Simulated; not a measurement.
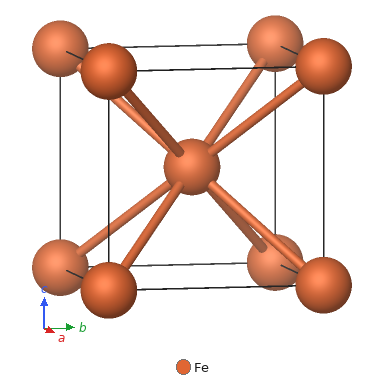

System: Fe, space group Im-3m (No. 229). The picture shows the conventional cell.

Structure:
```
Fe
1.0
    -1.44300    1.44300    1.44300
     1.44300   -1.44300    1.44300
     1.44300    1.44300   -1.44300
Fe
1
Direct
  0.00000 0.00000 0.00000
```

Computed with an electronic-structure code: volume and cell lengths of one structure relaxed by several density functionals; plane waves with PAW datasets, Γ-centred k mesh. All runs: collinear spin. The state reached is ferromagnetic.

occupations Gaussian; smearing width 0.1 eV.

The space group named is that of the starting cell.

Describe the result: the volume by functional. The cases: PBE; PBE+D3(BJ); LDA.

LDA gives 10.416 Å³/atom, PBE+D3(BJ) 11.033 Å³/atom and PBE 11.352 Å³/atom.

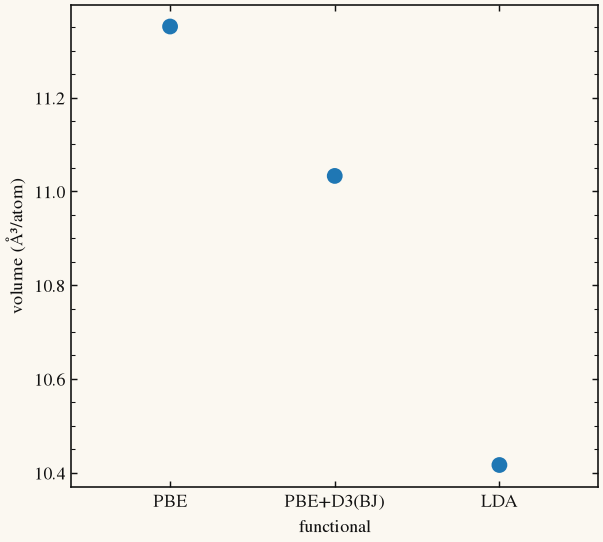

Cost: 3 of the runs behind this took 30 to 44 s of wall time each, on one thread of Arm Neoverse V1 or Arm Neoverse V2. The hosts were shared with other jobs. The program was a development build.
